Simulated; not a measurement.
# Energy of Cu along a shift of atoms along one path

System: Cu (P2₁/m, 2 atoms in the cell).
Method: DFT PBEsol, scalar-relativistic, plane waves, PAW, no spin polarisation.

The 6 runs differ only in the geometry, by a shift of atoms along one path in a fixed cell. The shift s is measured from run 4: Cu1 moves along the Cartesian direction (1.00, 0.00, 0.00), and Cu2 with it in fixed proportion. The structure derives from a Materials Project entry.

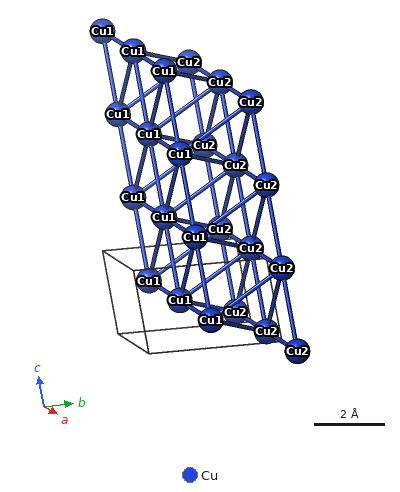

Figure 1. The structure of run 4 (ball-and-stick view of the cell of the calculation, set on other vectors, repeated 3 × 1 × 4, seen slightly off an axis; atoms are numbered from 1 in the order of the input). An atom can appear more than once, as a periodic image.

**Input of run 4**
```yaml
crystal:
  lattice:
    - [2.5205910259, 0.0, 0.0]
    - [-1.260295513, 2.182895861, 0.0]
    - [0.0, 0.0, 4.1165232698]
  atoms:
    - { symbol: Cu, position: [0.4077206489, 0.6666666667, 0.25] }
    - { symbol: Cu, position: [0.5922793511, 0.3333333333, 0.75] }
basis:
  ecutwfc: 420
kpoints:
  mp_grid: { grid: [30, 30, 14] }
hamiltonian:
  xc: pbesol
scf:
  occupations: { method: gaussian, width: 0.15 }
output:
  forces: true
  stress: true
  eigenvalues: true
```

Command:
```bash
dft run input.yaml --threads 2 --pin off --max-ram 5120MiB --backend cpu --events-out ev --progress --plain --runs-dir out
```

Lattice vectors (Å) and fractional positions of run 4:
```
   2.520591    0.000000    0.000000
  -1.260296    2.182896    0.000000
   0.000000    0.000000    4.116523
Cu  0.407721  0.666667  0.250000
Cu  0.592279  0.333333  0.750000
```

Run 3 differs from it as follows:
```diff
-    - { symbol: Cu, position: [0.4077206489, 0.6666666667, 0.25] }
-    - { symbol: Cu, position: [0.5922793511, 0.3333333333, 0.75] }
+    - { symbol: Cu, position: [0.3779657227, 0.6666666667, 0.25] }
+    - { symbol: Cu, position: [0.6220342773, 0.3333333333, 0.75] }
```

**Results, with one run withheld**

| run | shift s of Cu1 (Å) | free energy per atom, from the lowest run given (meV) | pressure (GPa) | force along the path (eV/Å) |
| --- | --- | --- | --- | --- |
| 1 | −0.4875 | 112.84 | 4.64 | 1.398 |
| 2 | −0.1125 | 0.00 | 0.30 | −0.446 |
| 3 | −0.0750 | ? | ? | ? |
| 4 | 0.0000 | 42.53 | 1.96 | −1.044 |
| 5 | 0.0375 | 63.62 | 2.77 | −1.200 |
| 6 | 0.0750 | 87.29 | 3.67 | −1.319 |

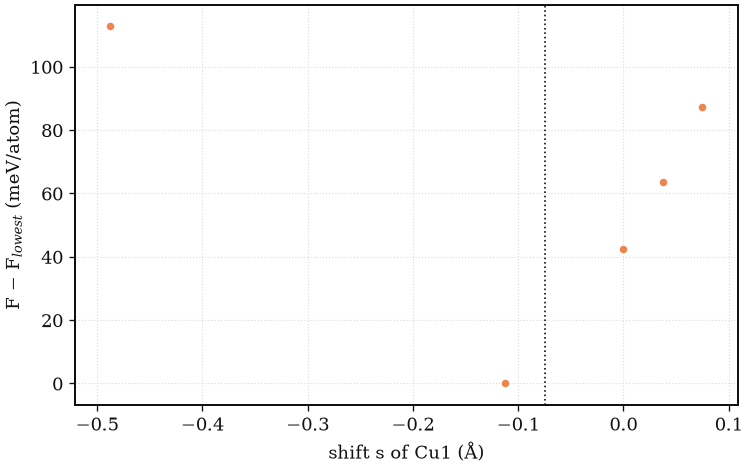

Figure 2. Free energy per atom of the runs given; the dotted line marks run 3.

What should run 3 give?

A cubic polynomial in the coordinate, fitted to the 5 runs given, misses them by at most 0.16 meV per atom. With x = s + 0.0975, it reads F = 3.8745 + 278.36 x + 1264.8 x² − 424.07 x³ (meV per atom). At run 3 it gives 10.77 meV per atom, and the run itself gives 10.37. The slope of the fit gives a force −dF/ds of −0.669 eV/Å along the path (summed over the atoms that move), and the printed forces give −0.659 eV/Å. The fit has its minimum at s = −0.2020 Å.

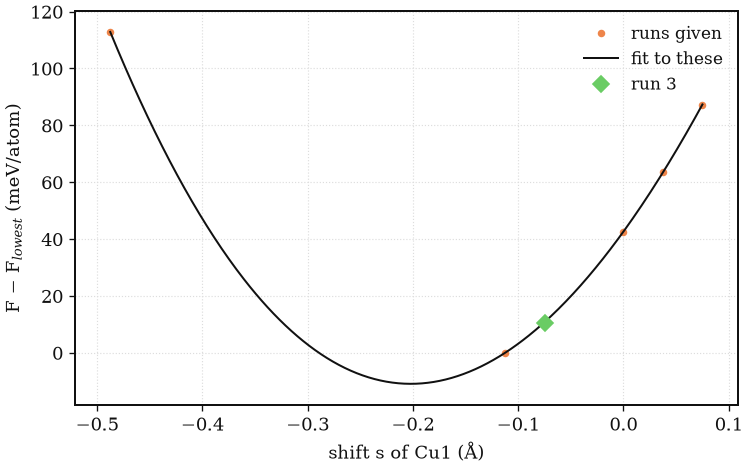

Figure 3. The fit and the withheld run.

**Output, shortened to warnings, some set-up lines, iterations and results (run 3)**
```
Basis set: ecut = 420 eV, 451 PW (Γ), exchange–correlation on 36×36×60 points (8 copies of the dense FFT grid, shifted against one another)
Symmetry: 4 space group operations
k-points: 3616 of 12600
Initial density: superposition of atomic densities (neutral atoms: chi_scale 0, normalization atom), corrected by the library's trained network
[...]
SCF iter   1: F=—  HF=-13177.507714 eV  |F-HF|=—  |Δ(HF+E_count)|=         —  Δρ=2.19e-2  dr2=5.61e-2  ethr=1.77e-3  ⟨swp⟩=4.8  Hψ=304057  notcnv=0
SCF iter   2: F=—  HF=-13177.495798 eV  |F-HF|=—  |Δ(HF+E_count)|=   1.19e-2  Δρ=5.38e-3  dr2=3.74e-3  ethr=1.48e-4  ⟨swp⟩=2.5  Hψ=151269  notcnv=0  defer=78
SCF iter   3: F=—  HF=-13177.495045 eV  |F-HF|=—  |Δ(HF+E_count)|=   7.52e-4  Δρ=1.42e-3  dr2=2.57e-4  ethr=9.85e-6  ⟨swp⟩=1.0  Hψ=82810  notcnv=0  defer=79
SCF iter   4: F=—  HF=-13177.494953 eV  |F-HF|=—  |Δ(HF+E_count)|=   9.25e-5  Δρ=7.84e-5  dr2=4.86e-7  ethr=6.76e-7  ⟨swp⟩=2.5  Hψ=120231  notcnv=0  defer=79
SCF iter   5: F=—  HF=-13177.494950 eV  |F-HF|=—  |Δ(HF+E_count)|=   2.42e-6  Δρ=8.63e-6  dr2=3.86e-9  ethr=1.28e-9  ⟨swp⟩=2.0  Hψ=136265  notcnv=0  defer=79
SCF iter   6: F=-13177.494950 eV  HF=-13177.494950 eV  |F-HF|=1.27e-11  |Δ(HF+E_count)|=   9.15e-9  Δρ=4.04e-7  dr2=2.01e-11  ethr=1.02e-11  ⟨swp⟩=2.5  Hψ=283177  notcnv=0
SCF 1 converged in 6 iterations: F = -13177.494950 eV  dr2 = 2.01e-11
SCF converged after 6 iterations
Free energy (F): -13177.494950 eV
Harris-Foulkes:  -13177.494950 eV  (|F-HF|=1.27e-11)
Internal energy: -13177.488371 eV  (E = F + TS)
E sigma→0 (E₀):  -13177.491661 eV
Entropy (-TS):   -0.006580 eV (-3.290 meV/atom)
Fermi energy:    17.488025 eV
--- Per-component energies (eV) ---
  E_band       = -691.923427
  E_kinetic    = 601.370773
  E_local      = -7950.764409  (includes V_loc(G=0)·N_el)
  E_nonlocal   = 782.274016
  E_hartree    = 3502.009820
  E_xc         = -178.810505
  E_vxc        = -231.789519  (∫ρ·V_xc dr)
  E_paw        = -3251.697912  (= ΣΔE_a)
  E_vpaw       = -897.034853  (= ΣTr[D̂ρ^β])
  E_aug_tail   = 0.000512  (compensation charges beyond the density's cutoff)
  E_ewald      = -6682.283071
  E_core_change = 0.412404  (= ΣΔE_core)
  E_smearing   = -0.006580  (= −TS)
  E_closure    = 0.000000  (closes the sum)
  Σ components = -13177.494950   (vs F -13177.494950, Δ=0.00e0)
--- Forces (eV/Å), atoms counted from 1 ---
  atom   1  Cu    -0.32937340     0.10623525     0.00000000
  atom   2  Cu     0.32937340    -0.10623525     0.00000000
  max |Σ_I F_I| component: 1.39e-17 eV/Å
--- Stress (GPa, compression-positive) ---
       -0.716493      -2.905180       0.000000
       -2.905180      -0.181388       0.000000
        0.000000       0.000000       3.028216
  P = ⅓ Tr σ = 0.7101 GPa (7.101 kbar)
```

Time and hardware: 6 timed runs behind this (PBEsol single point; inputs of 2 atoms) needed 89 s to 1.9 min of wall time each (median 96 s), on 2 threads of Intel Xeon at 2.5 GHz (Skylake/Cascade Lake). The hosts were shared with other jobs. The program was a development build.
